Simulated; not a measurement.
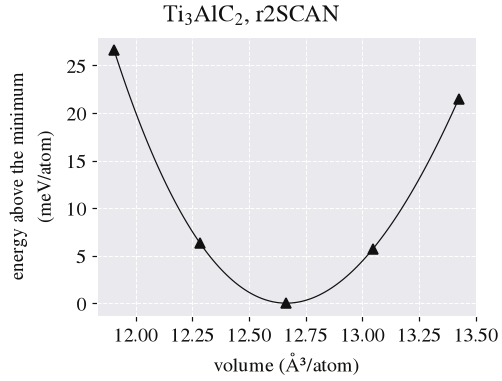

The figure shows the energy above the minimum against volume for Ti₃AlC₂, space group P6_3/mmc (No. 194).

Starting cell:
```
CELL_PARAMETERS angstrom
3.06907 0.00000 0.00000
-1.53454 2.65789 0.00000
0.00000 0.00000 18.63169
ATOMIC_POSITIONS crystal
Ti 0.00000 0.00000 0.00000
Ti 0.00000 0.00000 0.50000
Ti 0.33333 0.66667 0.12710
Ti 0.66667 0.33333 0.62710
Ti 0.33333 0.66667 0.37290
Ti 0.66667 0.33333 0.87290
Al 0.00000 0.00000 0.25000
Al 0.00000 0.00000 0.75000
C 0.33333 0.66667 0.56942
C 0.66667 0.33333 0.06942
C 0.33333 0.66667 0.93058
C 0.66667 0.33333 0.43058
```

Calculation: third-order Birch-Murnaghan fit to density functional energies at scaled volumes of the given relaxed cell, shape and atoms relaxed at each volume (as far as symmetry leaves them free); energies count from the fitted minimum; plane waves with PAW datasets, Γ-centred k mesh. Level: r2SCAN, no spin polarisation.

```tsv
setting	value
wave cutoff	500 eV
k mesh	12×12×2
occupations	Gaussian
smearing width	0.1 eV
```

From this curve and the settings, what does the calculation give for the pressure at the same points?

The pressure falls from 11.84 GPa at volume 11.905 Å³/atom to −8.54 GPa at 13.425 Å³/atom, and changes sign near 12.66 Å³/atom.

```csv
volume (Å³/atom),pressure (GPa)
11.905,11.84
12.285,5.44
12.665,0.00
13.045,-4.63
13.425,-8.54
```

Wall-clock times with 12 atoms in the input, where recorded: r2SCAN cell relaxation, 79 s on 2 threads of virtual AMD Turin (Zen 5); r2SCAN fixed-volume relaxation (4 runs), 3.4 to 4.1 min each on 2 threads of Intel Xeon at 2.5 GHz (Skylake/Cascade Lake). This isn't a like-for-like benchmark. The hosts were shared with other jobs. The program was a development build.
